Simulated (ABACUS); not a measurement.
## Run report: HoS, single-point calculation at one volume of an equation of state (part 1 of 2)

- system: HoS (Fm-3m, 2 atoms in the cell)
- method: Kohn-Sham DFT of a periodic cell, PBE, PseudoDojo NC SR 0.4.1 PBE standard, lanthanides 3+ (f in core), spin-polarised (ABACUS 3.10.1)

The structure derives from an entry of the Crystallography Open Database. It belongs to a series of runs on one base structure; here: volume scaled by 1.04.

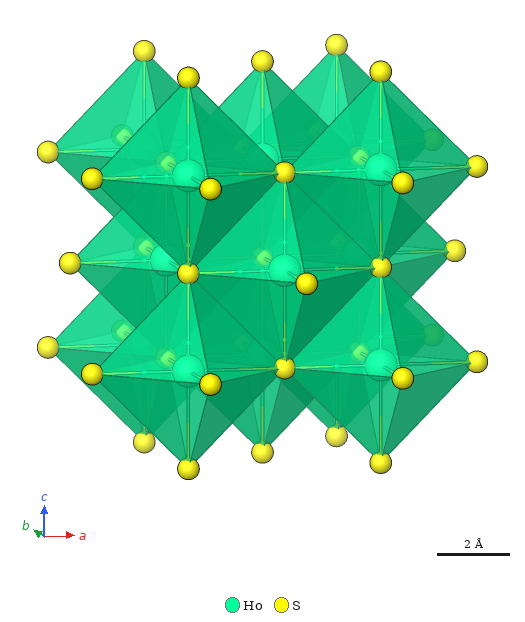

**Figure 1.** The structure (polyhedral view of the cell 4 times as large as that of the calculation, set on its symmetry axes, seen slightly off an axis; polyhedra are completed across the faces of the cell).

**Input**
```
INPUT_PARAMETERS
suffix              HoS
calculation         scf
basis_type          pw
pseudo_dir          ./
symmetry            1
dft_functional      pbe
ecutwfc             57
pseudo_rcut         10
nspin               2
nbands              13
ks_solver           dav
smearing_method     fd
smearing_sigma      0.00367493
scf_thr             1e-08
scf_nmax            100
mixing_type         broyden
mixing_beta         0.4
cal_force           1
cal_stress          1
kpar                4
```

**File STRU**
```
ATOMIC_SPECIES
Ho 164.9303 Ho.upf
S 32.0600 S.upf

LATTICE_CONSTANT
1.8897261246

LATTICE_VECTORS
0.0000000000 2.7684580709 2.7684580709
2.7684580709 0.0000000000 2.7684580709
2.7684580709 2.7684580709 0.0000000000

ATOMIC_POSITIONS
Direct

Ho
0.0
1
0.0000000000 0.0000000000 0.0000000000 1 1 1 mag 0

S
0.0
1
0.5000000000 0.5000000000 0.5000000000 1 1 1 mag 0
```

**File KPT**
```
K_POINTS
0
Gamma
8 8 8 0 0 0
```

Run on 4 threads of Intel Xeon @ 2.50GHz (Skylake/Cascade Lake), 192 GiB of memory available, shared host.

Launch command:
```bash
OMP_NUM_THREADS=1 mpirun -np 4 abacus > log
```

**What the program printed**
```
ABACUS v3.10.1

               Atomic-orbital Based Ab-initio Computation at UStc

 ------------------------------------------------------------------------------------

 READING GENERAL INFORMATION
                           global_out_dir = OUT.HoS/
                           global_in_card = INPUT
                               pseudo_dir = ./
                              orbital_dir =
                                    DSIZE = 4
                                    GSIZE = 1

 READING UNITCELL INFORMATION
                                    ntype = 2
                  lattice constant (Bohr) = 1.88973
              lattice constant (Angstrom) = 1

 READING ATOM TYPE 1
                               atom label = Ho
                      L=0, number of zeta = 1
                      L=1, number of zeta = 1
                      L=2, number of zeta = 1
             number of atom for this type = 1
               magnetization of element 1 = 0

 READING ATOM TYPE 2
                               atom label = S
                      L=0, number of zeta = 1
                      L=1, number of zeta = 1
                      L=2, number of zeta = 1
             number of atom for this type = 1
               magnetization of element 2 = 0
          Autoset magnetism for this atom = 1
          Autoset magnetism for this atom = 1

                        TOTAL ATOM NUMBER = 2
DIRECT COORDINATES
    atom                   x                   y                   z     mag                  vx                  vy                  vz
taud_Ho1            0.0000000000        0.0000000000        0.0000000000  1.0000        0.0000000000        0.0000000000        0.0000000000
taud_S1            0.5000000000        0.5000000000        0.5000000000  1.0000        0.0000000000        0.0000000000        0.0000000000

                          Volume (Bohr^3) = 286.379
                             Volume (A^3) = 42.4369

 Lattice vectors: (Cartesian coordinate: in unit of a_0)
                   +0            +2.76846            +2.76846
             +2.76846                  +0            +2.76846
             +2.76846            +2.76846                  +0
 Reciprocal vectors: (Cartesian coordinate: in unit of 2 pi/a_0)
            -0.180606           +0.180606           +0.180606
            +0.180606           -0.180606           +0.180606
            +0.180606           +0.180606           -0.180606
 The esolver type has been set to : ksdft_pw

                PAO radial cut off (Bohr) = 10

 Read in pseudopotential file is Ho.upf
                     pseudopotential type = NC
          exchange-correlation functional = PBE
                 nonlocal core correction = 1
                        valence electrons = 11
                                     lmax = 3
                           number of zeta = 4
                     number of projectors = 7
                           L of projector = 0
                           L of projector = 0
                           L of projector = 1
                           L of projector = 1
                           L of projector = 2
                           L of projector = 2
                           L of projector = 3
                PAO radial cut off (Bohr) = 10

 Read in pseudopotential file is S.upf
                     pseudopotential type = NC
          exchange-correlation functional = PBE
                 nonlocal core correction = 1
                        valence electrons = 6
                                     lmax = 2
                           number of zeta = 2
                     number of projectors = 6
                           L of projector = 0
                           L of projector = 0
                           L of projector = 1
                           L of projector = 1
                           L of projector = 2
                           L of projector = 2
     initial pseudo atomic orbital number = 14
 The readin total magnetization is 2

 SETUP THE ELECTRONS NUMBER
            electron number of element Ho = 11
      total electron number of element Ho = 11
             electron number of element S = 6
       total electron number of element S = 6
            AUTOSET number of electrons:  = 17
                           occupied bands = 9
                                   NBANDS = 13
                                   NLOCAL = 18

 SETUP THE PLANE WAVE BASIS
 energy cutoff for charge/potential (unit:Ry) = 228
            fft grid for charge/potential = [ 36, 36, 36 ]
                        fft grid division = [ 1, 1, 1 ]
        big fft grid for charge/potential = [ 36, 36, 36 ]
                                     nbxx = 46656
                                     nrxx = 46656

 SETUP PLANE WAVES FOR CHARGE/POTENTIAL
                    number of plane waves = 16625
                         number of sticks = 859

 PARALLEL PW FOR CHARGE/POTENTIAL
     PROC   COLUMNS(POT)             PW
        1            859          16625
 --------------- sum -------------------
        1            859          16625
                            number of |g| = 213
                                  max |g| = 20.6149
                                  min |g| = 0

----------- Double Check Mixing Parameters Begin ------------
mixing_type: broyden
mixing_beta: 0.4
mixing_gg0: 1
mixing_gg0_min: 0.1
mixing_beta_mag: 1.6
mixing_gg0_mag: 0
mixing_ndim: 8
----------- Double Check Mixing Parameters End ------------

 LATTICE VECTORS: (CARTESIAN COORDINATE: IN UNIT OF A0)
                   +0            +2.76846            +2.76846
             +2.76846                  +0            +2.76846
             +2.76846            +2.76846                  +0
                       right hand lattice = 1
                                   NORM_A = 3.91519
                                   NORM_B = 3.91519
                                   NORM_C = 3.91519
                           ALPHA (DEGREE) = 60
                           BETA  (DEGREE) = 60
                           GAMMA (DEGREE) = 60

 The lattice vectors have been changed (STRU_SIMPLE.cif)

(for optimal symmetric configuration:)
                             BRAVAIS TYPE = 3
                     BRAVAIS LATTICE NAME = 03. Cubic F (face-centered)
                                    ibrav = 3
                                    IBRAV = 3
                                  BRAVAIS = FACE CENTERED CUBIC
                       LATTICE CONSTANT A = 5.53692
Original cell was already a primitive cell.
                        ROTATION MATRICES = 48
              PURE POINT GROUP OPERATIONS = 48
                   SPACE GROUP OPERATIONS = 48
                              POINT GROUP = O_h
               POINT GROUP IN SPACE GROUP = O_h

 SETUP K-POINTS
                                    nspin = 2
                   Input type of k points = Monkhorst-Pack(Gamma)
                                   nkstot = 512
                       right hand lattice = 1
(for reciprocal lattice: )
                             BRAVAIS TYPE = 2
                     BRAVAIS LATTICE NAME = 02. Cubic I (body-centered)
                                    ibrav = 2
                       right hand lattice = 1
(for k-lattice: )
                             BRAVAIS TYPE = 2
                     BRAVAIS LATTICE NAME = 02. Cubic I (body-centered)
                                    ibrav = 2
                       right hand lattice = 1
                        ROTATION MATRICES = 48
                               nkstot_ibz = 29
K-POINTS REDUCTION ACCORDING TO SYMMETRY
     IBZ    DIRECT_X    DIRECT_Y    DIRECT_Z  WEIGHT  ibz2bz
       1  0.00000000  0.00000000  0.00000000  0.0020       0
       2  0.12500000  0.12500000  0.12500000  0.0156       1
       3  0.25000000  0.25000000  0.25000000  0.0156       2
       4  0.37500000  0.37500000  0.37500000  0.0156       3
       5  0.50000000  0.50000000  0.50000000  0.0078       4
       6  0.12500000  0.12500000  0.00000000  0.0117       9
       7  0.25000000  0.25000000  0.12500000  0.0469      10
       8  0.37500000  0.37500000  0.25000000  0.0469      11
       9  0.50000000  0.50000000  0.37500000  0.0469      12
      10  0.50000000  0.37500000  0.37500000  0.0469      13
      11  0.37500000  0.25000000  0.25000000  0.0469      14
      12  0.12500000  0.12500000  0.25000000  0.0234      15
      13  0.25000000  0.25000000  0.00000000  0.0117      18
      14  0.37500000  0.37500000  0.12500000  0.0469      19
      15  0.50000000  0.50000000  0.25000000  0.0469      20
      16 -0.37500000  0.37500000  0.37500000  0.0469      21
      17  0.50000000  0.25000000  0.25000000  0.0234      22
      18  0.37500000  0.37500000  0.00000000  0.0117      27
      19  0.50000000  0.50000000  0.12500000  0.0469      28
      20 -0.25000000  0.37500000  0.37500000  0.0234      29
      21  0.50000000  0.50000000  0.00000000  0.0059      36
      22  0.37500000  0.25000000  0.12500000  0.0469      83
      23  0.50000000  0.37500000  0.25000000  0.0938      84
      24  0.50000000  0.37500000 -0.37500000  0.0469      85
      25  0.50000000  0.37500000  0.12500000  0.0469      92
      26  0.50000000  0.37500000 -0.25000000  0.0938      93
      27 -0.37500000  0.37500000  0.25000000  0.0469      94
      28 -0.12500000  0.50000000  0.37500000  0.0234     101
      29  0.50000000  0.25000000 -0.25000000  0.0117     166

                               nkstot now = 29
[... K-POINTS DIRECT COORDINATES: 29 rows ...]

           k-point number in this process = 8
       minimum distributed K point number = 7
[... stars of the k points ...]
                             nks(nspin=2) = 16
                          nkstot(nspin=2) = 58

[... K-POINTS CARTESIAN COORDINATES: 16 rows ...]

[... K-POINTS DIRECT COORDINATES: 16 rows ...]

 SETUP PLANE WAVES FOR WAVE FUNCTIONS
     energy cutoff for wavefunc (unit:Ry) = 57
              fft grid for wave functions = [ 36, 36, 36 ]
                    number of plane waves = 2637
                         number of sticks = 253

 PARALLEL PW FOR WAVE FUNCTIONS
     PROC   COLUMNS(POT)             PW
        1            253           2637
 --------------- sum -------------------
        1            253           2637

 SETUP NONLOCAL PSEUDOPOTENTIALS IN PLANE WAVE BASIS
 Ho non-local projectors:
 projector 1 L=0
 projector 2 L=0
 projector 3 L=1
 projector 4 L=1
 projector 5 L=2
 projector 6 L=2
 projector 7 L=3
 S non-local projectors:
 projector 1 L=0
 projector 2 L=0
 projector 3 L=1
 projector 4 L=1
 projector 5 L=2
 projector 6 L=2
      TOTAL NUMBER OF NONLOCAL PROJECTORS = 43

 Init Non-Local PseudoPotential table :
 Init Non-Local-Pseudopotential done.

                                     npwx = 2085

 Make real space PAO into reciprocal space.
       max mesh points in Pseudopotential = 1001
     dq(describe PAO in reciprocal space) = 0.01
                                    max q = 910

 number of pseudo atomic orbitals for Ho is 4
WARNING: norm of atomic wavefunction # 3 of atomic type Ho is 0.999292, renormalized
WARNING: norm of atomic wavefunction # 4 of atomic type Ho is 0.999356, renormalized

 number of pseudo atomic orbitals for S is 2
WARNING: norm of atomic wavefunction # 2 of atomic type S is 0.999996, renormalized

 -------------------------------------------
 SELF-CONSISTENT
 -------------------------------------------
                                 init_chg = atomic

 PW ALGORITHM --------------- ION=   1  ELEC=   1--------------------------------
 Notice: Threshold on eigenvalues was too large.
 hsover_error=0.17 > DRHO=0.0591244
 Origin diag ethr = 0.01
 New diag ethr = 0.00034779
          total magnetism (Bohr mag/cell) = 0.271808
       absolute magnetism (Bohr mag/cell) = 0.273507
                        nelec for spin up = 8.6359
                      nelec for spin down = 8.3641

 Density error is 0.0599837515583
                          Error Threshold = 0.000347790351814
----------------------------------------------------------
     Energy           Rydberg                 eV
----------------------------------------------------------
 E_KohnSham     -110.6494563811      -1505.4630873853
 E_Harris       -110.7857914666      -1507.3180213855
 E_Fermi        0.9035044348         12.2928084811
----------------------------------------------------------

 PW ALGORITHM --------------- ION=   1  ELEC=   2--------------------------------
          total magnetism (Bohr mag/cell) = -0.062403820688
       absolute magnetism (Bohr mag/cell) = 0.0679525053157
                        nelec for spin up = 8.46879808966
                      nelec for spin down = 8.53120191034

 Density error is 0.00801419338909
                          Error Threshold = 0.000352845597402
----------------------------------------------------------
     Energy           Rydberg                 eV
```

Run time: the PBE equation of state behind this (2 atoms in its input) took 14 s of wall time on 4 MPI ranks of Intel Xeon Platinum 8259CL (Skylake/Cascade Lake). The machine was shared with other jobs, which can slow a run.
